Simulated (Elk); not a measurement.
Here is a crystal structure:

```yaml
crystal:
  lattice:
    - [6.04800, 0.00000, 0.00000]
    - [0.00000, 0.00000, -6.04800]
    - [0.00000, 6.04800, 0.00000]
  atoms:
    - { symbol: As, position: [0.50000, 0.50661, 0.00000] }
    - { symbol: As, position: [0.00000, 0.50661, 0.50000] }
    - { symbol: As, position: [0.00000, 0.00661, 0.00000] }
    - { symbol: In, position: [0.25000, 0.75000, 0.25000] }
    - { symbol: As, position: [0.50000, 0.00661, 0.50000] }
    - { symbol: In, position: [0.75000, 0.75000, 0.75000] }
    - { symbol: In, position: [0.75000, 0.25000, 0.25000] }
    - { symbol: In, position: [0.25000, 0.25000, 0.75000] }
```

Question: Before looking at a picture, describe the arrangement of atoms.

Answer: The formula is InAs. Strictly the space group is Imm2 (No. 44, within 0.01 Å). It is a distorted form of a face-centred cubic structure, space group F-43m (No. 216) within 0.25 Å: zinc blende (sphalerite type). With Z = 4, the cell contains 4 In, 4 As. The polyhedra are InAs4 tetrahedra; they share corners. Each As atom has four In in a tetrahedral arrangement at 2.60 to 2.64 Å around it. Each In atom has four As in a tetrahedral arrangement at 2.60 to 2.64 Å around it. The bonds build a three-dimensional framework.

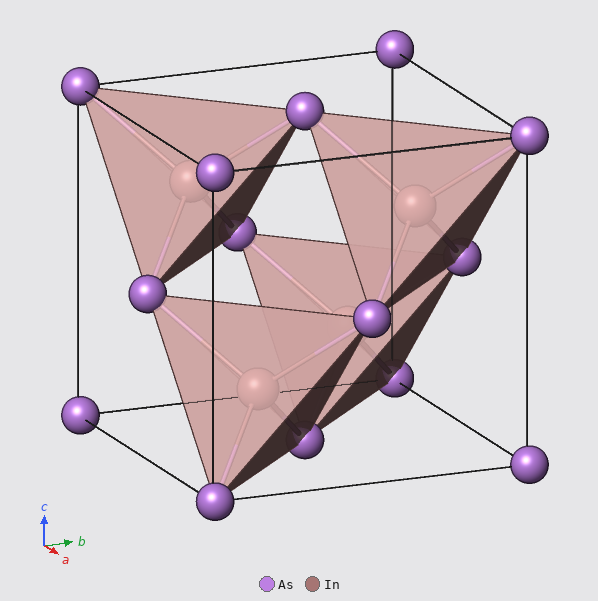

Shown here is a polyhedral view of the crystal, taken slightly off an axis. The drawn cell (a repeat of the simulation cell) is outlined; an atom on or near a face, edge or corner is repeated at each equivalent position. Colours: indium brown, arsenic purple.

The initial geometry was a structure as deposited in the Crystallography Open Database. The cell was then strained or its atoms displaced on purpose. It was run through Elk as a DFT input.

Run time: the Elk run behind this (2 atoms in its input) took 5.4 min of wall time on one thread of Arm Neoverse N1. The command was `OMP_NUM_THREADS=1 elk`. The host was shared, so the time is rough.
